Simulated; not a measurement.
# Run report: ZnIr2O4, band-structure calculation (part 2 of 2)

The same run, continued: ZnIr2O4 (Fd-3m, 14 atoms in the cell); DFT PBE, spin-orbit coupling, plane waves, PAW; cutoff 420 eV, 8×8×8 k-mesh, Gaussian smearing of 0.02 eV. The structure derives from a Materials Project entry.

Geometry of the input (Å; fractional positions):
```
0.0000  4.3648  4.3648
4.3648  0.0000  4.3648
4.3648  4.3648  0.0000
Zn 0.7500  0.7500  0.7500
Zn 0.5000  0.5000  0.5000
Ir 0.1250  0.1250  0.6250
Ir 0.1250  0.6250  0.1250
Ir 0.6250  0.1250  0.1250
Ir 0.1250  0.1250  0.1250
O  0.3633  0.3633  0.9100
O  0.3633  0.9100  0.3633
O  0.9100  0.3633  0.3633
O  0.3633  0.3633  0.3633
O  0.8867  0.8867  0.3400
O  0.8867  0.3400  0.8867
O  0.3400  0.8867  0.8867
O  0.8867  0.8867  0.8867
```

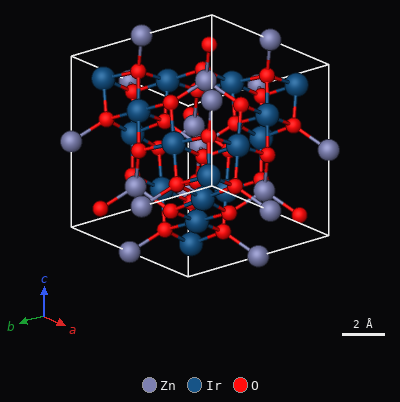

Figure 1. The input geometry (ball-and-stick view of the cell 4 times as large as that of the calculation, set on its symmetry axes, seen at an oblique angle).

**Output, continued**
```
  k-point 1: bands = ["-78.7802", "-78.7802", "-78.7731", "-78.7731", "-78.7729", "-78.7729", "-78.7729", "-78.7729", "-45.7305", "-45.7305", "-45.7292", "-45.7292", "-45.7286", "-45.7286", "-45.6998", "-45.6998", "-32.4058", "-32.4058", "-32.3458", "-32.3458", "-32.2881", "-32.2881", "-32.2842", "-32.2842", "-32.1979", "-32.1979", "-32.1942", "-32.1942", "-32.1802", "-32.1802", "-32.1782", "-32.1782", "-7.5933", "-7.5933", "-6.6890", "-6.6890", "-6.6731", "-6.6731", "-6.6685", "-6.6685",
      "-6.3554", "-6.3554", "-6.1891", "-6.1891", "-6.1887", "-6.1887", "-6.1702", "-6.1702", "3.8406", "3.8406", "4.9325", "4.9325", "4.9435", "4.9435", "4.9735", "4.9735", "5.5067", "5.5067", "5.5122", "5.5122", "5.6884", "5.6884", "5.6970", "5.6970", "5.7130", "5.7130", "5.7857", "5.7857", "5.8127", "5.8127", "5.8921", "5.8921", "6.0707", "6.0707", "6.0828", "6.0828", "6.1483", "6.1483", "6.5199", "6.5199",
      "6.5461", "6.5461", "6.6460", "6.6460", "6.6889", "6.6889", "6.7044", "6.7044", "7.4514", "7.4514", "7.4581", "7.4581", "7.9627", "7.9627", "8.0988", "8.0988", "8.1614", "8.1614", "8.3414", "8.3414", "8.3453", "8.3453", "8.4545", "8.4545", "8.6606", "8.6606", "8.8023", "8.8023", "8.8676", "8.8676", "9.3658", "9.3658", "9.6266", "9.6266", "9.6607", "9.6607", "10.5010", "10.5010", "10.5216", "10.5216",
      "11.1319", "11.1319", "11.6597", "11.6597", "11.6822", "11.6822", "11.8574", "11.8574", "12.5006", "12.5006", "12.5228", "12.5228", "12.7365", "12.7365", "12.9638", "12.9638", "13.1249", "13.1249", "13.1355", "13.1355", "13.7170", "13.7170", "15.4830", "15.4830", "15.6582", "15.6582", "15.7080", "15.7080", "15.8942", "15.8942", "15.9215", "15.9215", "16.0845", "16.0845", "16.1312", "16.1312", "16.1935", "16.1935", "16.5743", "16.5743",
      "18.5786", "18.5786", "18.6791", "18.6791", "18.6818", "18.6818", "19.2323", "19.2323"]
  k-point 2: bands = ["-78.7796", "-78.7796", "-78.7737", "-78.7737", "-78.7729", "-78.7729", "-78.7729", "-78.7729", "-45.7303", "-45.7303", "-45.7292", "-45.7292", "-45.7264", "-45.7264", "-45.7022", "-45.7022", "-32.3969", "-32.3969", "-32.3398", "-32.3398", "-32.2906", "-32.2906", "-32.2754", "-32.2754", "-32.2105", "-32.2105", "-32.1985", "-32.1985", "-32.1849", "-32.1849", "-32.1788", "-32.1788", "-7.4879", "-7.4879", "-6.7007", "-6.7007", "-6.6411", "-6.6411", "-6.6234", "-6.6234",
      "-6.4488", "-6.4488", "-6.2378", "-6.2378", "-6.2186", "-6.2186", "-6.2020", "-6.2020", "4.0667", "4.0667", "5.0561", "5.0561", "5.0712", "5.0712", "5.1194", "5.1194", "5.4442", "5.4442", "5.4689", "5.4689", "5.6339", "5.6339", "5.6666", "5.6666", "5.6678", "5.6678", "5.8849", "5.8849", "5.8926", "5.8926", "5.9978", "5.9978", "6.1414", "6.1414", "6.1763", "6.1763", "6.2558", "6.2558", "6.4572", "6.4572",
      "6.5159", "6.5159", "6.5955", "6.5955", "6.7379", "6.7379", "6.7587", "6.7587", "7.2338", "7.2338", "7.2386", "7.2386", "7.6237", "7.6237", "7.9094", "7.9094", "7.9479", "7.9479", "8.1619", "8.1619", "8.3831", "8.3831", "8.5301", "8.5301", "8.6745", "8.6745", "8.6860", "8.6860", "8.7705", "8.7705", "8.9377", "8.9377", "9.5193", "9.5193", "9.5507", "9.5507", "10.7669", "10.7669", "10.8225", "10.8225",
      "11.3838", "11.3838", "11.7802", "11.7802", "11.7851", "11.7851", "11.9153", "11.9153", "12.4260", "12.4260", "12.5102", "12.5102", "12.7139", "12.7139", "12.9228", "12.9228", "13.0686", "13.0686", "13.0941", "13.0941", "14.3328", "14.3328", "15.2414", "15.2414", "15.5658", "15.5658", "15.6288", "15.6288", "15.7262", "15.7262", "15.7642", "15.7642", "15.9786", "15.9786", "16.0729", "16.0729", "16.0945", "16.0945", "16.8355", "16.8355",
      "18.5358", "18.5358", "18.7455", "18.7455", "18.7473", "18.7473", "19.4486", "19.4486"]
  k-point 28: bands = ["-78.7767", "-78.7767", "-78.7767", "-78.7767", "-78.7729", "-78.7729", "-78.7729", "-78.7729", "-45.7299", "-45.7299", "-45.7294", "-45.7294", "-45.7146", "-45.7146", "-45.7141", "-45.7141", "-32.3678", "-32.3678", "-32.3268", "-32.3268", "-32.2969", "-32.2969", "-32.2483", "-32.2483", "-32.2398", "-32.2398", "-32.2085", "-32.2085", "-32.2067", "-32.2067", "-32.1825", "-32.1825", "-6.9988", "-6.9988", "-6.9570", "-6.9570", "-6.5844", "-6.5844", "-6.5669", "-6.5669",
      "-6.4331", "-6.4331", "-6.4236", "-6.4236", "-6.3614", "-6.3614", "-6.3098", "-6.3098", "4.9098", "4.9098", "4.9391", "4.9391", "5.2249", "5.2249", "5.2691", "5.2691", "5.5876", "5.5876", "5.6049", "5.6049", "5.6496", "5.6496", "5.6892", "5.6892", "5.8225", "5.8225", "5.8408", "5.8408", "5.8610", "5.8610", "5.9338", "5.9338", "6.1478", "6.1478", "6.1809", "6.1809", "6.4434", "6.4434", "6.4989", "6.4989",
      "6.5961", "6.5961", "6.6255", "6.6255", "7.1107", "7.1107", "7.1929", "7.1929", "7.2344", "7.2344", "7.2685", "7.2685", "7.2835", "7.2835", "7.4184", "7.4184", "7.4533", "7.4533", "7.4693", "7.4693", "8.0250", "8.0250", "8.1131", "8.1131", "8.4213", "8.4213", "8.4516", "8.4516", "8.6987", "8.6987", "8.7299", "8.7299", "8.7746", "8.7746", "8.8112", "8.8112", "11.5607", "11.5607", "11.6692", "11.6692",
      "11.6784", "11.6784", "11.7728", "11.7728", "12.1452", "12.1452", "12.1880", "12.1880", "12.2090", "12.2090", "12.3540", "12.3540", "12.9370", "12.9370", "12.9892", "12.9892", "13.0276", "13.0276", "13.2141", "13.2141", "14.3190", "14.3190", "14.3653", "14.3653", "15.0774", "15.0774", "15.1519", "15.1519", "15.6788", "15.6788", "15.6985", "15.6985", "15.8160", "15.8160", "15.8496", "15.8496", "17.3422", "17.3422", "17.3734", "17.3734",
      "18.3001", "18.3001", "18.3292", "18.3292", "20.3394", "20.3394", "20.3762", "20.3762"]
--- Löwdin populations: 14 sites ---
  site symbol       q [e]
     0     Zn     10.6135
     1     Zn     10.6135
     2     Ir     15.9048
     3     Ir     15.9048
     4     Ir     15.9048
     5     Ir     15.9048
     6      O      6.8045
     7      O      6.8045
     8      O      6.8045
     9      O      6.8045
    10      O      6.8045
    11      O      6.8045
    12      O      6.8045
    13      O      6.8045
  spilling = 0.005128 (of n_electrons = 140.000000)
```

**File populations.tsv**
```
# site	symbol	l	j	q
# orbitals = lowdin
# n_electrons = 140.000000
# spilling = 0.005128
0	Zn	0_4S	0.5	0.635626
0	Zn	2_3D	1.5	3.992217
0	Zn	2_3D	2.5	5.985687
1	Zn	0_4S	0.5	0.635626
1	Zn	2_3D	1.5	3.992217
1	Zn	2_3D	2.5	5.985687
2	Ir	0_5S	0.5	1.992878
2	Ir	0_6S	0.5	0.522778
2	Ir	1_5P	0.5	1.999128
2	Ir	1_5P	1.5	3.997137
2	Ir	2_5D	1.5	3.385338
2	Ir	2_5D	2.5	4.007584
3	Ir	0_5S	0.5	1.992878
3	Ir	0_6S	0.5	0.522778
3	Ir	1_5P	0.5	1.999128
3	Ir	1_5P	1.5	3.997137
3	Ir	2_5D	1.5	3.385338
3	Ir	2_5D	2.5	4.007584
4	Ir	0_5S	0.5	1.992878
4	Ir	0_6S	0.5	0.522778
4	Ir	1_5P	0.5	1.999128
4	Ir	1_5P	1.5	3.997137
4	Ir	2_5D	1.5	3.385338
4	Ir	2_5D	2.5	4.007584
5	Ir	0_5S	0.5	1.992878
5	Ir	0_6S	0.5	0.522778
5	Ir	1_5P	0.5	1.999128
5	Ir	1_5P	1.5	3.997137
5	Ir	2_5D	1.5	3.385338
5	Ir	2_5D	2.5	4.007584
6	O	0_2S	0.5	1.813587
6	O	1_2P	0.5	1.632067
6	O	1_2P	1.5	3.358809
7	O	0_2S	0.5	1.813587
7	O	1_2P	0.5	1.632067
7	O	1_2P	1.5	3.358809
8	O	0_2S	0.5	1.813587
8	O	1_2P	0.5	1.632067
8	O	1_2P	1.5	3.358809
9	O	0_2S	0.5	1.813587
9	O	1_2P	0.5	1.632067
9	O	1_2P	1.5	3.358809
10	O	0_2S	0.5	1.813587
10	O	1_2P	0.5	1.632067
10	O	1_2P	1.5	3.358809
11	O	0_2S	0.5	1.813587
11	O	1_2P	0.5	1.632067
11	O	1_2P	1.5	3.358809
12	O	0_2S	0.5	1.813587
12	O	1_2P	0.5	1.632067
12	O	1_2P	1.5	3.358809
13	O	0_2S	0.5	1.813587
13	O	1_2P	0.5	1.632067
13	O	1_2P	1.5	3.358809
```

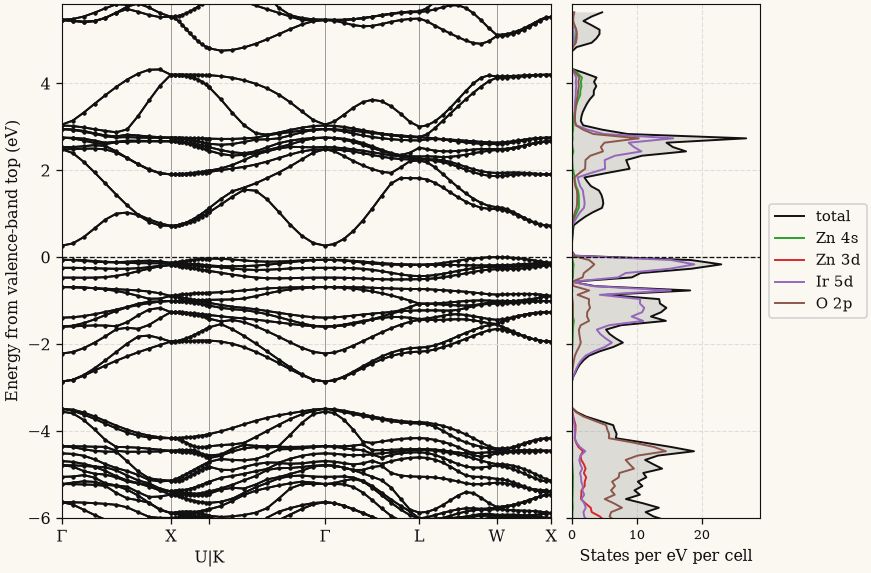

Figure 2. Band structure along Γ–X–U|K–Γ–L–W–X and density of states (projected on Löwdin-orthogonalised atomic shells), with energies from the valence-band top. There is a gap of 0.27 eV on this path.

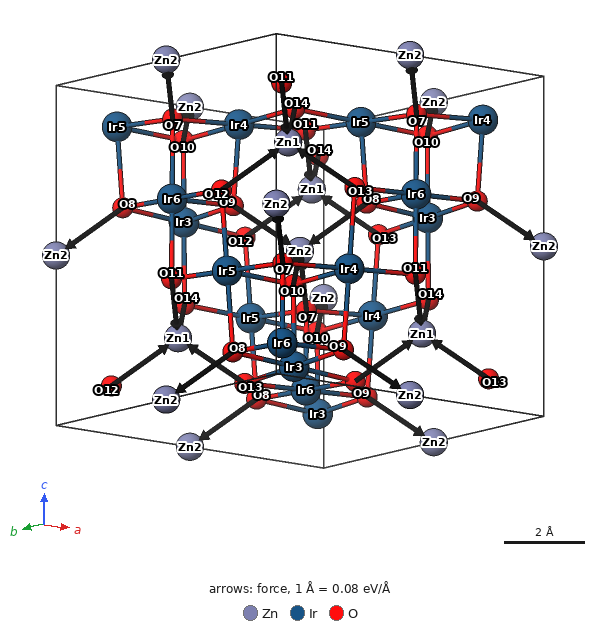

Figure 3. Forces on the atoms as black arrows (ball-and-stick view of the cell 4 times as large as that of the calculation, set on its symmetry axes, seen at an oblique angle; atoms are numbered from 1 in the order of the input). The largest act on all 8 O atoms (0.14 eV/Å). The geometry is not a stationary point of this energy.

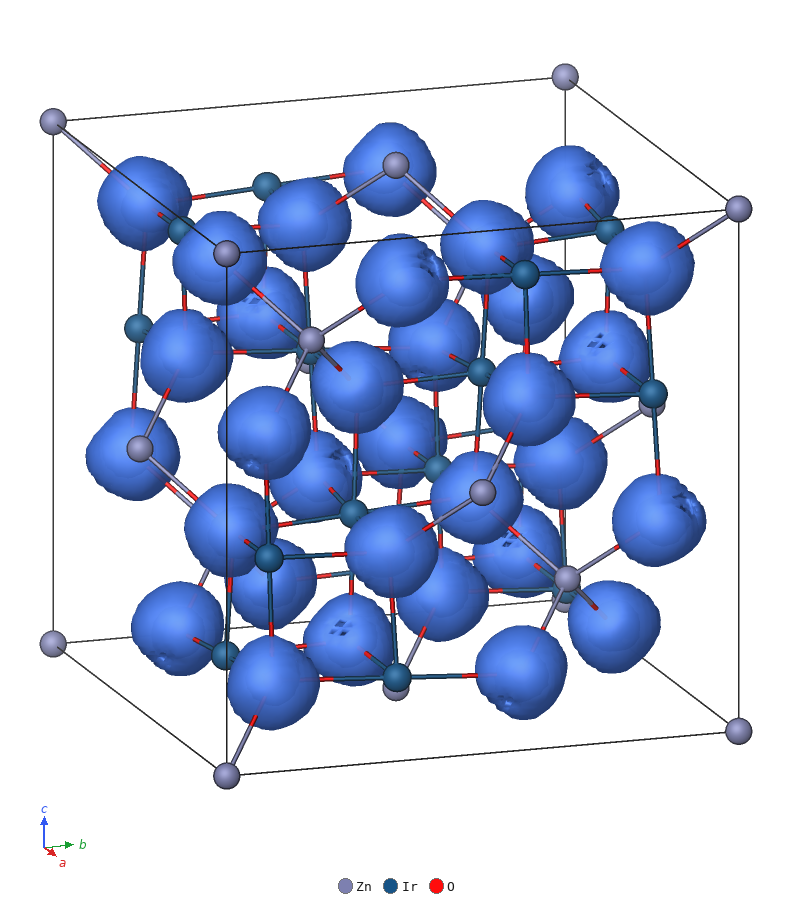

Figure 4. Isosurface of the ELF at 0.75 (blue), seen slightly off an axis. Core shells and regions of very low density are left out. Sticks mark near contacts. The outline is the cell set on symmetry axes. Along the contacts the grid gives the following. Zn–O (2.07 Å): the ELF is about 0.25 at the midpoint. Ir–O (2.09 Å): the ELF is about 0.15 at the midpoint. In a PAW calculation such maps are meaningful between the atoms, not at the nuclei.

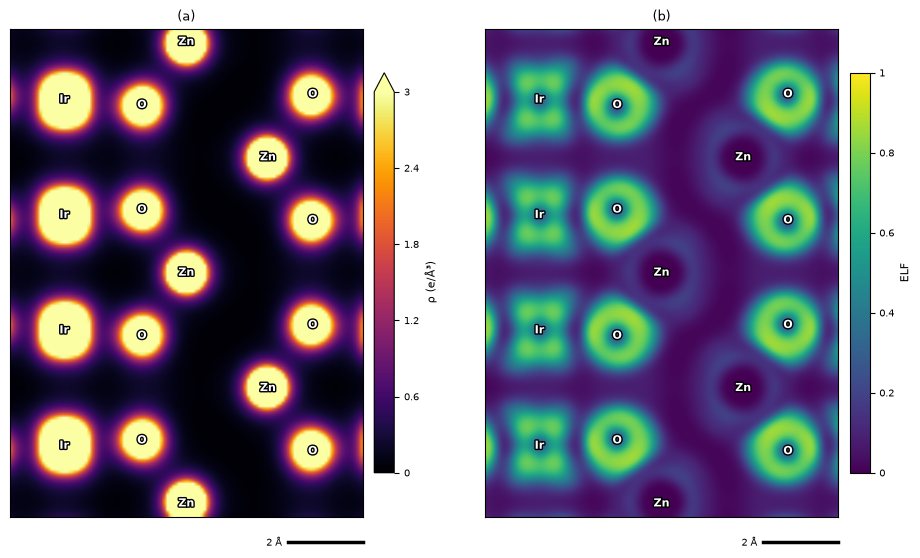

Figure 5. (a) valence pseudo-density; (b) electron localisation function on the (110) plane of the conventional cell. The section cuts through Zn, Ir and O sites. Zn–O (2.07 Å): ρ at the midpoint is about 0.49 e/Å³; the ELF is about 0.25 at the midpoint. Ir–O (2.09 Å): ρ is about 0.7 e/Å³ halfway; the ELF is about 0.15 at the midpoint. Away from the nuclei the density in this plane falls to 0.02 e/Å³ at its lowest. The strong features right at Ir lie inside the PAW spheres (semicore, d or f shells) and say nothing about bonding.

**Results in brief**

```tsv
quantity	value
outcome	converged
space group (tolerance 0.01 Å)	Fd-3m (227)
electrons treated	140
free energy	−59035.9745 eV
Fermi energy	13.348 eV
gap on the k-point mesh	0.27 eV
gap on the band path	0.27 eV
net moment of the cell	0.00 μB
integrated absolute moment	0.00 μB
pressure	1.47 GPa
largest force (length of the vector)	0.144 eV/Å
wall time	4.1 min (CPU time 16 min)
peak memory	3.3 GiB
```

Hardware: 4 threads of Arm Neoverse V2. The host was shared, and the program was a development build.
